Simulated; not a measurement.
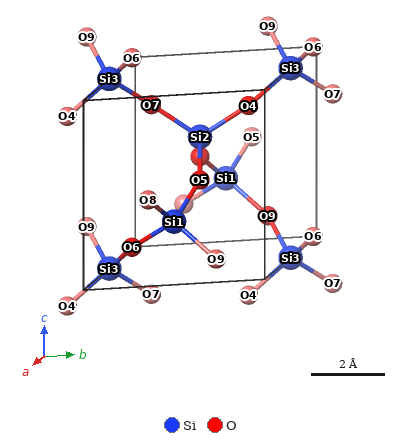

**Figure 1.** The structure as given in the input (ball-and-stick view of the cell of the calculation, seen slightly off an axis; neighbours outside the cell are drawn fainter; atoms are numbered from 1 in the order of the input). Near neighbours in the crystal (not all of them lie inside the picture): Si has 4 O at 1.61 Å; O has 2 Si at 1.61 Å.

## SiO$_{2}$: one change and its effect

System: SiO$_{2}$ (P6₄22, 9 atoms in the cell).
Method of run A: DFT r2SCAN, scalar-relativistic, plane waves, PAW, no spin polarisation.

The structure derives from a Materials Project entry. Text and figures count atoms from 1; the logs count them from 0 in places.

The input, run A:
```yaml
crystal:
  lattice:
    - [5.1355729823, 0.0, 0.0]
    - [-2.5677864911, 4.4475366657, 0.0]
    - [0.0, 0.0, 5.3748530148]
  atoms:
    - { symbol: Si, position: [0.0, 0.5, 0.3333333333] }
    - { symbol: Si, position: [0.5, 0.5, 0.6666666667] }
    - { symbol: Si, position: [0.5, 0.0, 0.0] }
    - { symbol: O, position: [0.5834989535, 0.7917494768, 0.8333333333] }
    - { symbol: O, position: [0.7917494768, 0.5834989535, 0.5] }
    - { symbol: O, position: [0.7917494768, 0.2082505232, 0.1666666667] }
    - { symbol: O, position: [0.4165010465, 0.2082505232, 0.8333333333] }
    - { symbol: O, position: [0.2082505232, 0.4165010465, 0.5] }
    - { symbol: O, position: [0.2082505232, 0.7917494768, 0.1666666667] }
basis:
  ecutwfc: 500
kpoints:
  mp_grid: { grid: [6, 6, 4] }
hamiltonian:
  xc: r2scan
scf:
  occupations: { method: gaussian, width: 0.05 }
output:
  forces: true
  stress: true
  eigenvalues: true
```

Command:
```bash
dft run input.yaml --threads 2 --pin off --max-ram 5120MiB --backend cpu --events-out ev --progress --plain --runs-dir out
```

Hardware: 2 threads of Intel Xeon (Granite Rapids), 32 GiB of memory available, shared host.

Output, shortened to warnings, some set-up lines, iterations and results (run A):
```
Basis set: ecut = 500 eV, 3139 PW (Γ), exchange–correlation on 160×160×160 points (64 copies of the dense FFT grid, shifted against one another)
Symmetry: 12 space group operations
k-points: 21 of 144 (time reversal used)
Initial density: superposition of atomic densities (neutral atoms: chi_scale 0, normalization atom), corrected by the library's trained network
[...]
SCF iter   1: F=—  HF=-5339.907339 eV  |F-HF|=—  |Δ(HF+E_count)|=         —  Δρ=6.41e-3  dr2=4.94e-2  dr2_τ=7.86e-1  ethr=1.77e-3  ⟨swp⟩=6.7  Hψ=3758  notcnv=0  defer=15
SCF iter   2: F=—  HF=-5340.161559 eV  |F-HF|=—  |Δ(HF+E_count)|=   2.54e-1  Δρ=4.39e-3  dr2=1.59e-2  dr2_τ=1.13e-3  ethr=1.03e-4  ⟨swp⟩=3.0  Hψ=1633  notcnv=0  defer=50
SCF iter   3: F=—  HF=-5340.159208 eV  |F-HF|=—  |Δ(HF+E_count)|=   2.35e-3  Δρ=5.08e-4  dr2=1.75e-4  dr2_τ=1.45e-4  ethr=3.31e-5  ⟨swp⟩=2.0  Hψ=1155  notcnv=0  defer=29
SCF iter   4: F=—  HF=-5340.159285 eV  |F-HF|=—  |Δ(HF+E_count)|=   7.67e-5  Δρ=2.07e-4  dr2=2.84e-5  dr2_τ=2.29e-6  ethr=3.65e-7  ⟨swp⟩=2.0  Hψ=1147  notcnv=0  defer=29
SCF iter   5: F=—  HF=-5340.159289 eV  |F-HF|=—  |Δ(HF+E_count)|=   3.72e-6  Δρ=8.45e-5  dr2=8.23e-6  dr2_τ=4.77e-7  ethr=5.92e-8  ⟨swp⟩=2.0  Hψ=1132  notcnv=0  defer=29
SCF iter   6: F=—  HF=-5340.159289 eV  |F-HF|=—  |Δ(HF+E_count)|=   6.05e-7  Δρ=4.80e-5  dr2=2.73e-6  dr2_τ=4.48e-8  ethr=1.71e-8  ⟨swp⟩=2.0  Hψ=949  notcnv=0  defer=29
SCF iter   7: F=-5340.159289 eV  HF=-5340.159289 eV  |F-HF|=7.95e-9  |Δ(HF+E_count)|=   7.69e-8  Δρ=7.29e-6  dr2=6.09e-8  dr2_τ=2.01e-9  ethr=2.08e-10  ⟨swp⟩=9.4  Hψ=3699  …
SCF 1 converged in 7 iterations: F = -5340.159289 eV  dr2 = 6.09e-8
SCF converged after 7 iterations
Free energy (F): -5340.159289 eV
Harris-Foulkes:  -5340.159289 eV  (|F-HF|=7.95e-9)
Internal energy: -5340.159289 eV  (E = F + TS)
E sigma→0 (E₀):  -5340.159289 eV
Fermi energy:    4.544135 eV
--- Per-component energies (eV) ---
  E_band       = -278.307953
  E_kinetic    = 1215.807546
  E_local      = -3179.559595  (includes V_loc(G=0)·N_el)
  E_nonlocal   = 353.971009
  E_hartree    = 1157.356176
  E_xc         = -599.912315
  E_vxc        = -794.206385  (∫ρ·V_xc dr)
  E_paw        = -2526.057490  (= ΣΔE_a)
  E_vpaw       = -239.119423  (= ΣTr[D̂ρ^β])
  E_aug_tail   = 0.006250  (compensation charges beyond the density's cutoff)
  E_vtau       = 50.087127  (kinetic-family band-sum trace: ∫τ·v_τ [+ j·A + Jᵃ·Aᵃ] dr)
  E_ewald      = -1761.349926
  E_core_change = -0.420944  (= ΣΔE_core)
  E_smearing   = -0.000000  (= −TS)
  E_closure    = 0.000000  (closes the sum)
  Σ components = -5340.159289   (vs F -5340.159289, Δ=0.00e0)
--- Forces (eV/Å), atoms counted from 1 ---
  atom   1  Si     0.00000000     0.00000000     0.00000000
  atom   2  Si     0.00000000     0.00000000     0.00000000
  atom   3  Si    -0.00000000    -0.00000000     0.00000000
  atom   4  O     -0.04476576    -0.02584552     0.00000000
  atom   5  O     -0.00000000    -0.05169104     0.00000000
  atom   6  O     -0.04476576     0.02584552    -0.00000000
  atom   7  O      0.04476576     0.02584552     0.00000000
  atom   8  O      0.00000000     0.05169104    -0.00000000
  atom   9  O      0.04476576    -0.02584552     0.00000000
  max |Σ_I F_I| component: 1.73e-17 eV/Å
--- Stress (GPa, compression-positive) ---
       -1.116196       0.000000       0.000000
        0.000000      -1.116196      -0.000000
       -0.000000       0.000000       2.074681
  P = ⅓ Tr σ = -0.0526 GPa (-0.526 kbar)
```

Run B used a changed input.

The two runs side by side:

| quantity | run A | run B |
| --- | --- | --- |
| outcome | converged | converged |
| free energy per atom (eV) | −593.3510 | −593.3394 |
| gap on the mesh (eV) | 6.29 | 6.04 |
| pressure (GPa) | −0.05 | −7.79 |
| volume per atom (Å³) | 13.64 | 14.27 |
| largest force (eV/Å) | 0.052 | 0.335 |
| SCF iterations | 7 | 8 |
| irreducible k-points | 21 | 21 |
| plane waves at Γ | 3139 | 3273 |
| wall time (shared host) | 4.6 s | 4.8 s |

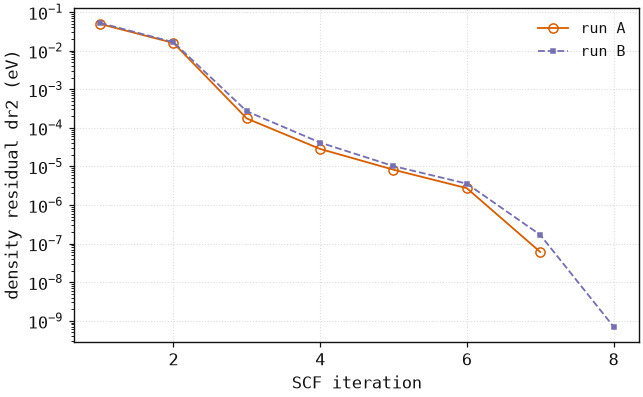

**Figure 2.** Convergence of the two runs: density residual dr2 against the SCF iteration. Run A takes 7 iterations in all, and run B takes 8.

Which change of the input explains these differences?

The change (lines with − go, lines with + come):
```diff
-    - [0.0, 0.0, 5.3748530148]
+    - [0.0, 0.0, 5.624201866]
```

With the same functional and potentials, run B lies 11.6 meV per atom higher. The gap on the mesh goes from 6.29 to 6.04 eV. The pressure goes from −0.05 to −7.79 GPa. The largest force goes from 0.052 to 0.335 eV/Å. The volume per atom goes from 13.64 to 14.27 Å³. The SCF takes 8 iterations against 7. The plane waves at Γ go from 3139 to 3273.

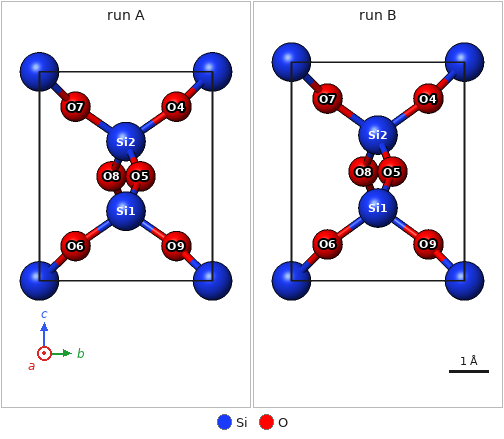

**Figure 3.** The two input geometries at one scale (ball-and-stick view of the cell of the calculation, along the a axis). No atom moves by more than 0.005 Å relative to the cell. The drawn cell changes as follows: a = b stay at 5.136 Å, c 5.375 → 5.624 Å (+4.6 %); the volume changes by +4.6 %. Among the contacts that change: O–Si 1.609 → 1.632 Å.

Output, shortened to warnings, some set-up lines, iterations and results (run B):
```
Basis set: ecut = 500 eV, 3273 PW (Γ), exchange–correlation on 160×160×180 points (64 copies of the dense FFT grid, shifted against one another)
Symmetry: 12 space group operations
k-points: 21 of 144 (time reversal used)
Initial density: superposition of atomic densities (neutral atoms: chi_scale 0, normalization atom), corrected by the library's trained network
[...]
SCF iter   1: F=—  HF=-5339.823547 eV  |F-HF|=—  |Δ(HF+E_count)|=         —  Δρ=6.39e-3  dr2=5.25e-2  dr2_τ=7.03e-1  ethr=1.77e-3  ⟨swp⟩=6.6  Hψ=3770  notcnv=0  defer=13
SCF iter   2: F=—  HF=-5340.057378 eV  |F-HF|=—  |Δ(HF+E_count)|=   2.34e-1  Δρ=4.33e-3  dr2=1.66e-2  dr2_τ=1.16e-3  ethr=1.09e-4  ⟨swp⟩=3.0  Hψ=1639  notcnv=0  defer=42
SCF iter   3: F=—  HF=-5340.054861 eV  |F-HF|=—  |Δ(HF+E_count)|=   2.52e-3  Δρ=5.76e-4  dr2=2.69e-4  dr2_τ=1.67e-4  ethr=3.45e-5  ⟨swp⟩=2.0  Hψ=1174  notcnv=0  defer=21
SCF iter   4: F=—  HF=-5340.054928 eV  |F-HF|=—  |Δ(HF+E_count)|=   6.63e-5  Δρ=2.32e-4  dr2=4.15e-5  dr2_τ=2.95e-6  ethr=5.60e-7  ⟨swp⟩=2.1  Hψ=1153  notcnv=0  defer=21
SCF iter   5: F=—  HF=-5340.054961 eV  |F-HF|=—  |Δ(HF+E_count)|=   3.33e-5  Δρ=9.13e-5  dr2=1.02e-5  dr2_τ=5.87e-7  ethr=8.64e-8  ⟨swp⟩=2.0  Hψ=1134  notcnv=0  defer=21
SCF iter   6: F=—  HF=-5340.054962 eV  |F-HF|=—  |Δ(HF+E_count)|=   7.59e-7  Δρ=5.29e-5  dr2=3.58e-6  dr2_τ=5.16e-8  ethr=2.12e-8  ⟨swp⟩=1.1  Hψ=694  notcnv=0  defer=21
SCF iter   7: F=—  HF=-5340.054962 eV  |F-HF|=—  |Δ(HF+E_count)|=   1.70e-8  Δρ=1.19e-5  dr2=1.69e-7  dr2_τ=3.86e-9  ethr=7.46e-9  ⟨swp⟩=3.0  Hψ=1250  notcnv=0  defer=21
SCF iter   8: F=-5340.054962 eV  HF=-5340.054962 eV  |F-HF|=9.09e-11  |Δ(HF+E_count)|=   9.02e-9  Δρ=7.94e-7  dr2=7.06e-10  dr2_τ=3.09e-11  ethr=2.08e-10  ⟨swp⟩=9.6  Hψ=2891  …
SCF 1 converged in 8 iterations: F = -5340.054962 eV  dr2 = 7.06e-10
SCF converged after 8 iterations
Free energy (F): -5340.054962 eV
Harris-Foulkes:  -5340.054962 eV  (|F-HF|=9.09e-11)
Internal energy: -5340.054962 eV  (E = F + TS)
E sigma→0 (E₀):  -5340.054962 eV
Fermi energy:    4.055377 eV
--- Per-component energies (eV) ---
  E_band       = -290.996384
  E_kinetic    = 1207.011950
  E_local      = -3211.876193  (includes V_loc(G=0)·N_el)
  E_nonlocal   = 351.189293
  E_hartree    = 1170.433694
  E_xc         = -597.370059
  E_vxc        = -790.975669  (∫ρ·V_xc dr)
  E_paw        = -2524.516936  (= ΣΔE_a)
  E_vpaw       = -237.342408  (= ΣTr[D̂ρ^β])
  E_aug_tail   = 0.006353  (compensation charges beyond the density's cutoff)
  E_vtau       = 50.123503  (kinetic-family band-sum trace: ∫τ·v_τ [+ j·A + Jᵃ·Aᵃ] dr)
  E_ewald      = -1734.512119
  E_core_change = -0.420944  (= ΣΔE_core)
  E_smearing   = -0.000000  (= −TS)
  E_closure    = 0.000000  (closes the sum)
  Σ components = -5340.054962   (vs F -5340.054962, Δ=0.00e0)
--- Forces (eV/Å), atoms counted from 1 ---
  atom   1  Si    -0.00000000    -0.00000000    -0.00000000
  atom   2  Si     0.00000000    -0.00000000     0.00000000
  atom   3  Si     0.00000000    -0.00000000     0.00000000
  atom   4  O     -0.29039702    -0.16766080    -0.00000000
  atom   5  O     -0.00000000    -0.33532160     0.00000000
  atom   6  O     -0.29039702     0.16766080     0.00000000
  atom   7  O      0.29039702     0.16766080    -0.00000000
  atom   8  O      0.00000000     0.33532160     0.00000000
  atom   9  O      0.29039702    -0.16766080     0.00000000
  max |Σ_I F_I| component: 8.33e-17 eV/Å
--- Stress (GPa, compression-positive) ---
       -7.773386      -0.000000       0.000000
        0.000000      -7.773386      -0.000000
        0.000000      -0.000000      -7.830600
  P = ⅓ Tr σ = -7.7925 GPa (-77.925 kbar)
```

For run B: The cell is under a tension of 7.8 GPa at this level, so it is not at its volume of zero pressure.
